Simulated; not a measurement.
Given this structure:

```
Ca Cu O
1.0
     3.25900    0.00000    0.00000
     0.00000    3.77900    0.00000
     0.00000    0.00000   12.23900
Ca Cu O
4 2 6
Direct
  0.50000 0.00000 0.85000
  0.00000 0.50000 0.65000
  0.00000 0.50000 0.35000
  0.50000 0.00000 0.15000
  0.00000 0.50000 0.00000
  0.50000 0.00000 0.50000
  0.50000 0.00000 0.66000
  0.00000 0.50000 0.84000
  0.00000 0.00000 0.00000
  0.00000 0.50000 0.16000
  0.50000 0.00000 0.34000
  0.50000 0.50000 0.50000
```

Interpret the file: composition, symmetry and coordination.

Formula: Ca₂CuO₃. It belongs to space group Immm (No. 71) and has a body-centred orthorhombic lattice. With Z = 2, the cell contains 4 Ca, 2 Cu, 6 O. Around each Ca lie seven O at 2.33 to 2.50 Å. Each Cu atom is coordinated by four O in a square planar arrangement at 1.89 to 1.96 Å. O takes two kinds of site: 4j with five Ca and one Cu in a distorted octahedral arrangement (2.33 to 2.50 Å to Ca, 1.96 Å to Cu); 2a with four Ca and two Cu in a distorted octahedral arrangement (2.45 Å to Ca, 1.89 Å to Cu). With all bonds counted the structure is a three-dimensional framework. Leaving out the bonds to Ca, what remains is CuO3 chains along [010].

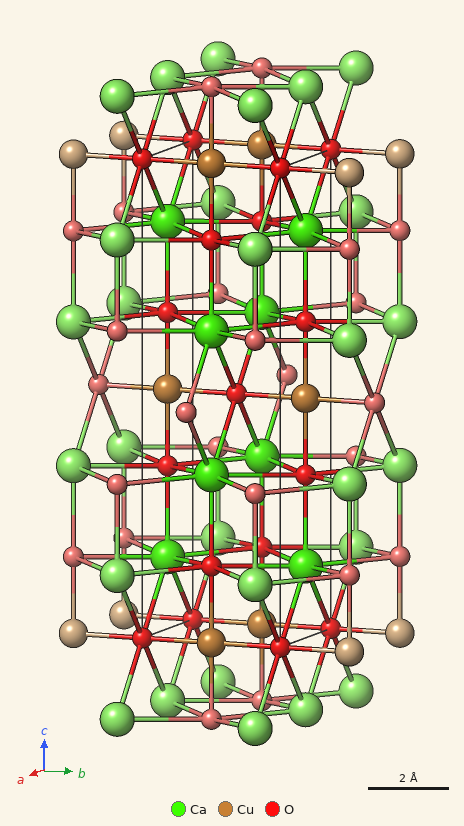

Drawn in the ball-and-stick manner and seen slightly off an axis. Atoms at the boundary of the conventional unit cell (the box) are drawn once for each face, edge or corner they touch. The bonded neighbours beyond the faces are included, in fainter colours.

The starting point was a structure as deposited in the Crystallography Open Database. Earlier steps of the study may have refined or changed the cell and positions. The program was used for an electronic-structure calculation on it.

A run of the PBE single point behind this (6 atoms in its input) took 63 s (wall time) on one thread of Arm Neoverse V1, with a peak memory of 0.92 GiB. Command: `dft run input.yaml --threads 1 --pin off --max-ram 2560MiB --backend cpu --events-out ev --progress --plain --runs-dir out`. The host was shared, and the program was a development build.
